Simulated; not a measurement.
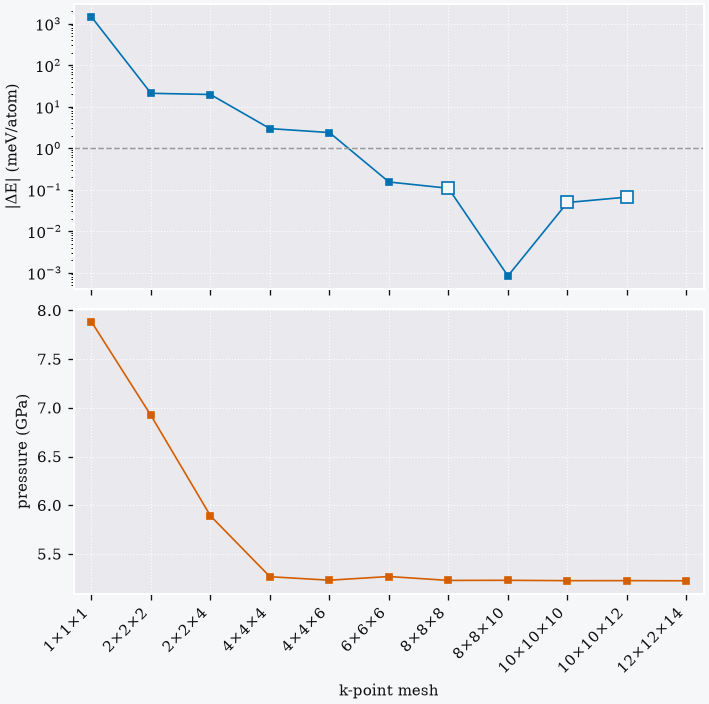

Scan of the k-point mesh.
- system: GePt$_{3}$ (C2/m, 8 atoms in the cell)
- method: DFT PBE, scalar-relativistic, plane waves, PAW; cutoff 420 eV, Gaussian smearing of 0.1 eV
ΔE is the free energy less its value at the densest setting, 12×12×14.
Dashed lines or grey bands mark the tolerance: 1 meV/atom.
On logarithmic panels, open markers lie below the reference value and filled ones above.
The atoms sit off their equilibrium sites.

What is enough for the free energy to 1 meV/atom?

The free energy is within 1 meV/atom of the densest setting's value from 6×6×6 on. It is off by 1400 meV/atom at 1×1×1, 20 meV/atom at 2×2×4 and 2.4 meV/atom at 4×4×6. The system is metallic at this level.

How does the pressure behave (tolerance 0.1 GPa)?

The pressure is within 0.1 GPa of the densest setting's value from 4×4×4 on. It is 7.9 GPa at 1×1×1, 6.9 GPa at 2×2×2, 5.9 GPa at 2×2×4 and 5.2 GPa at 12×12×14.

Cost: 11 timed runs behind this (PBE single point; inputs of 8 atoms) needed 2.4 s to 4.3 min of wall time each (median 31 s), on 2 threads of Intel Xeon at 2.5 GHz (Skylake/Cascade Lake). The hosts were shared, so the times are rough. The program was a development build.
